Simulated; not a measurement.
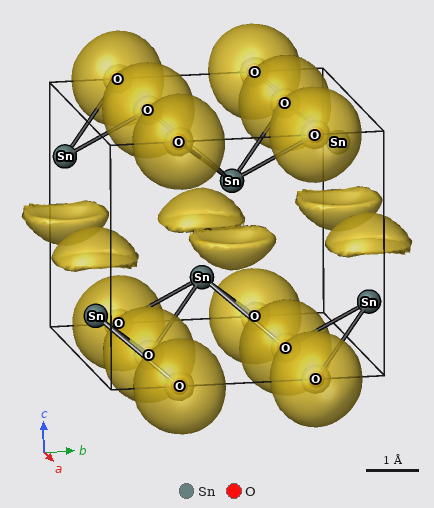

Figure 1: SnO. Isosurface of the ELF at 0.6 (yellow), seen slightly off an axis. Only the valence region is drawn (cores and ρ < 0.01 e/Å³ removed). Sticks mark near contacts.

Space group C2/m; changed on purpose from its base cell (equal xy, yz and zx shear strains of -1 %, PAW files); not relaxed (largest force 0.4 eV/Å); computed pressure about 4 GPa in this cell.

All numbers below come from DFT, PBE, PAW with the program's default frozen-core files, scalar-relativistic.

In a PAW calculation such maps are meaningful between the atoms, not at the nuclei.

Input

```
crystal:
  lattice:
    - [3.802, -0.01901, -0.01901]
    - [-0.01901, 3.802, -0.01901]
    - [-0.02418, -0.02418, 4.836]
  atoms:
    - { symbol: Sn, position: [0.0, 0.5, 0.2385] }
    - { symbol: Sn, position: [0.5, 0.0, 0.7615] }
    - { symbol: O, position: [0.0, 0.0, 0.0] }
    - { symbol: O, position: [0.5, 0.5, 0.0] }
kpoints:
  mp_grid: { grid: [8, 8, 6] }
scf:
  occupations: { method: fermi_dirac, width: 0.01 }
hamiltonian:
  xc: pbe
  pseudopotentials: { kind: paw }
output:
  forces: true
  stress: true
  eigenvalues: true
  efg: { contact_densities: true }
  write_density: true
  write_potential: true
  elf: true
  volumetric_format: npy
```

Run with:

```sh
dft run input.yaml --threads 1 --pin off --max-ram 4096MiB --backend cpu --events-out ev --progress --plain --runs-dir out
```

Below, planes, directions and counts refer to the conventional cell (a = 5.35 Å, b = 5.40 Å, c = 4.84 Å, α = 90.00°, β = 90.81°, γ = 90.00°).

Q: Describe the localisation domains.

A: The surface consists of four lobes on Sn, pointing away from the bonds (lone pairs) and four regions wrapped around O (the valence shell of each), counted in one cell of 8 atoms. Any copies at cell faces, edges or corners count once.

Values along some short contacts:
Sn–O (2.21 Å): the ELF peaks at about 0.85 in the valence shell of O, 0.6 Å from its nucleus, and is about 0.20 at the midpoint (no localised pair shows between them).

The run behind this (4 atoms in its input) needed 7.7 s on one thread of Intel Xeon 6975P-C (Granite Rapids), with a peak memory of 0.53 GiB. The host was shared with other jobs. The program was a development build.
